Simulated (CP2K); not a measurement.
## Energy of NaI along an even scaling of the cell

System: NaI (Fm-3m, 2 atoms in the cell).
Method: Kohn-Sham DFT of a periodic cell, PBEsol, GTH-PBE with UZH-TZVP basis, no spin polarisation (CP2K 2026.2).

The 6 runs differ only in the geometry, by an even scaling of the cell at fixed fractional positions. The structure derives from an entry of the Crystallography Open Database.

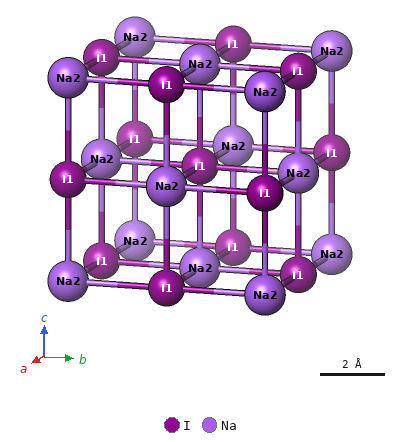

Figure 1. The structure of run 4 (ball-and-stick view of the cell 4 times as large as that of the calculation, set on its symmetry axes, seen slightly off an axis; atoms are numbered from 1 in the order of the input). An atom can appear more than once, as a periodic image.

## Input of run 4
```
&GLOBAL
  PROJECT nai_eos
  RUN_TYPE ENERGY_FORCE
  PRINT_LEVEL LOW
&END GLOBAL
&FORCE_EVAL
  METHOD QS
  STRESS_TENSOR ANALYTICAL
  &DFT
    BASIS_SET_FILE_NAME BASIS_MOLOPT_UZH
    POTENTIAL_FILE_NAME POTENTIAL_UZH
    WFN_RESTART_FILE_NAME previous-RESTART.kp
    &MGRID
      CUTOFF 1350
      REL_CUTOFF 60
      NGRIDS 5
    &END MGRID
    &QS
      METHOD GPW
      EPS_DEFAULT 1.0E-9
    &END QS
    &KPOINTS
      SCHEME MONKHORST-PACK 7 7 7
      GAMMA_CENTERED T
      SYMMETRY T
      SYMMETRY_BACKEND SPGLIB
    &END KPOINTS
    &SCF
      SCF_GUESS RESTART
      EPS_SCF 1.0E-6
      MAX_SCF 100
      ADDED_MOS 10
      CHOLESKY OFF
      EPS_EIGVAL 1.0E-7
      &DIAGONALIZATION ON
        ALGORITHM STANDARD
      &END DIAGONALIZATION
      &MIXING ON
        METHOD BROYDEN_MIXING
        ALPHA 0.4
        BETA 1.5
        NBUFFER 8
      &END MIXING
      &SMEAR ON
        METHOD FERMI_DIRAC
        ELECTRONIC_TEMPERATURE [K] 1160.452
      &END SMEAR
    &END SCF
    &XC
      &XC_FUNCTIONAL
        &GGA_X_PBE_SOL
        &END GGA_X_PBE_SOL
        &GGA_C_PBE_SOL
        &END GGA_C_PBE_SOL
      &END XC_FUNCTIONAL
    &END XC
    &PRINT
      &KPOINTS ON
      &END KPOINTS
      &MULLIKEN ON
      &END MULLIKEN
      &MO ON
        ENERGIES T
        OCCUPATION_NUMBERS T
        &EACH
          QS_SCF 0
        &END EACH
        ADD_LAST NUMERIC
      &END MO
    &END PRINT
  &END DFT
  &SUBSYS
    &CELL
      ABC 4.6072726552 4.6072726551 4.6072726551
      ALPHA_BETA_GAMMA 59.9999999997 60.0000000007 60.0000000007
      PERIODIC XYZ
    &END CELL
    &COORD
      I   4.6072726551 2.6600101077 1.8809111851
      Na  0.0000000000 0.0000000000 0.0000000000
    &END COORD
    &KIND I
      BASIS_SET TZVP-MOLOPT-PBE-GTH-q7
      POTENTIAL GTH-PBE-q7
    &END KIND
    &KIND Na
      BASIS_SET TZVP-MOLOPT-PBE-GTH-q9
      POTENTIAL GTH-PBE-q9
    &END KIND
    &PRINT
      &ATOMIC_COORDINATES ON
      &END ATOMIC_COORDINATES
      &CELL ON
      &END CELL
    &END PRINT
  &END SUBSYS
  &PRINT
    &FORCES ON
    &END FORCES
    &STRESS_TENSOR ON
    &END STRESS_TENSOR
  &END PRINT
&END FORCE_EVAL
```

Command:
```bash
OMP_NUM_THREADS=1 cp2k.psmp -i nai_eos.inp -o nai_eos.out
```

Run 5 has the same physical settings and fractional positions; its lattice vectors (Å) are:
```
   4.637191    0.000000    0.000000
   2.318595    4.015925    0.000000
   2.318595    1.338642    3.786250
```

## Results, with one run withheld

| run | volume per atom (Å³) | free energy per atom, from the lowest run given (meV) | pressure (GPa) | gap on the mesh (eV) |
| --- | --- | --- | --- | --- |
| 1 | 31.865 | 4.85 | 1.07 | 3.60 |
| 2 | 32.543 | 1.26 | 0.64 | 3.54 |
| 3 | 33.221 | 0.00 | 0.25 | 3.49 |
| 4 | 34.577 | 0.73 | −0.40 | 3.39 |
| 5 | 35.255 | ? | ? | ? |
| 6 | 35.933 | 6.32 | −0.91 | 3.30 |

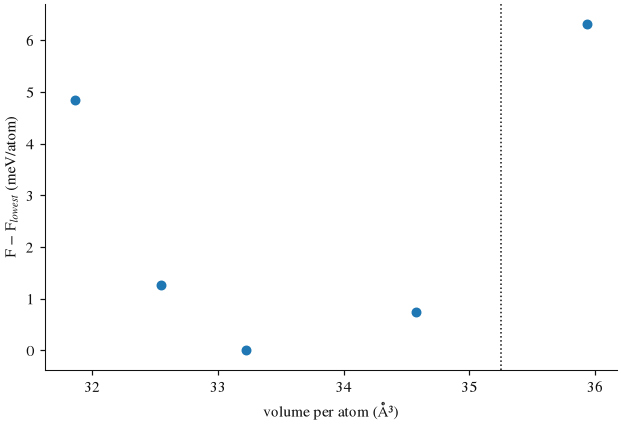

Figure 2. Free energy per atom of the runs given; the dotted line marks run 5.

Estimate the energy of run 5 from the others.

A cubic polynomial in V^(−2/3) (the Birch–Murnaghan form), fitted to the 5 runs given, misses them by at most 0.19 meV per atom. With x = V^(−2/3) − 0.09608 Å⁻², it reads F = −0.44077 + 84.261 x + 4.1107e+05 x² + 4.0132e+06 x³ (meV per atom). At run 5 it gives 3.06 meV per atom, and the run itself gives 2.99. The slope of the fit gives a pressure −dF/dV of −0.66 GPa there, and the run prints −0.67 GPa. The fit has its minimum at 33.632 Å³ per atom, where V d²F/dV² gives 16 GPa: the bulk modulus at this level, since symmetry fixes the shape and the positions. The gap on the mesh goes, without turning, from 3.60 eV in run 1 to 3.30 eV in run 6; run 5 has 3.34 eV. These are gaps of this functional on this mesh, which can miss the band edges; they aren't the measured gap.

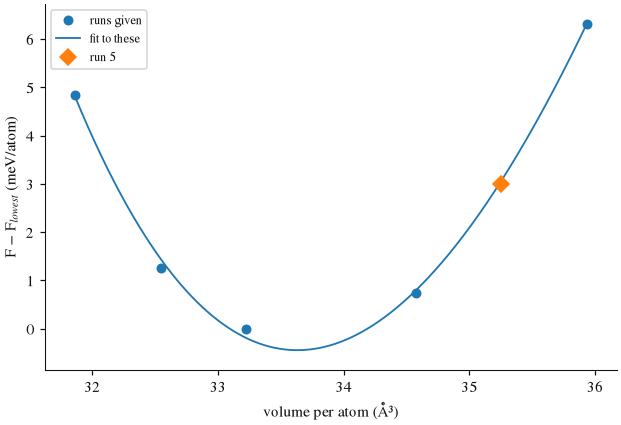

Figure 3. The fit and the withheld run.

## Some lines of the output (run 5)
```
[...]
 CELL| Volume [angstrom^3]:                                            70.509870
 CELL_REF| Volume [angstrom^3]:                                        70.509870
                        Smear method:                                FERMI_DIRAC
  Step     Update method      Time    Convergence         Total energy    Change
  Fermi energy:                                                 0.08669788458565
  Total energy:                                               -59.32597724622259
  Total energy (extrapolated to T->0):                        -59.32597724608896
 MO| E(Fermi):            0.086698 a.u.          2.359169 eV
```

Cost: 6 timed runs behind this (PBEsol single point; inputs of 2 atoms) took 29 to 36 s of wall time each (median 32 s), on one thread of Intel Xeon Platinum 8488C (Sapphire Rapids). The hosts were shared with other jobs.
